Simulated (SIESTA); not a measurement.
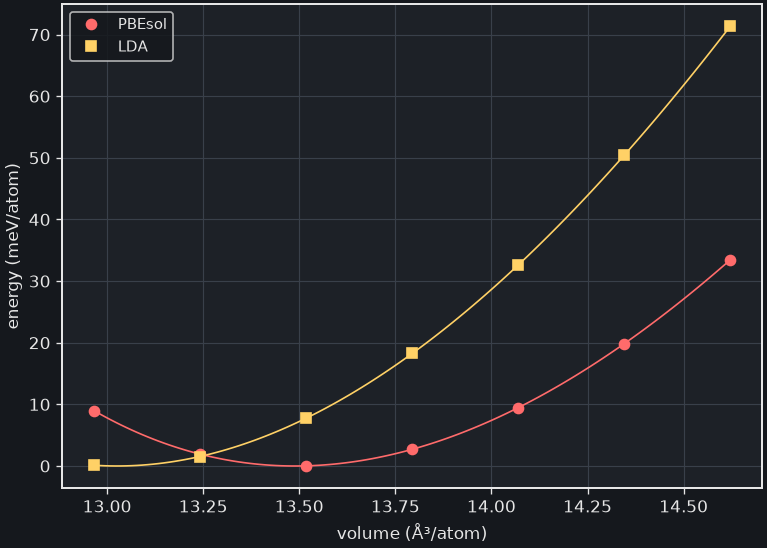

The picture above shows the energy against volume, with one curve for each functional, for Cu₃N (space group Pm-3m).

Method: DFT in numerical atomic orbitals with pseudopotentials, no spin polarisation; energies at scaled volumes of the given cell, shape and fractions fixed, counted from the fit's minimum, third-order Birch-Murnaghan fit (SIESTA 5.4.2). All runs: no spin polarisation.

- k mesh: 7×7×7
- occupations: Fermi–Dirac
- smearing width: 0.05 eV
- potentials: PseudoDojo 0.4 standard, converted to PSML, two zetas on semicore shells

Question: Order the curves by fitted equilibrium volume, smallest first.

Answer: LDA 13.026, PBEsol 13.489 Å³/atom.

Question: Order the curves by fitted bulk modulus, smallest first.

Answer: PBEsol 131.5, LDA 142.5 GPa.

Note: mulliken charges of long orbitals; short basis over semicore shells.

Cost: 16 timed runs behind this (inputs of 4 atoms) took 53 s to 11 min of wall time each (median 78 s), on one thread of AMD EPYC 7R43 (Zen 3) or Intel Xeon Platinum 8488C (Sapphire Rapids). The hosts were shared with other jobs, which can slow a run.
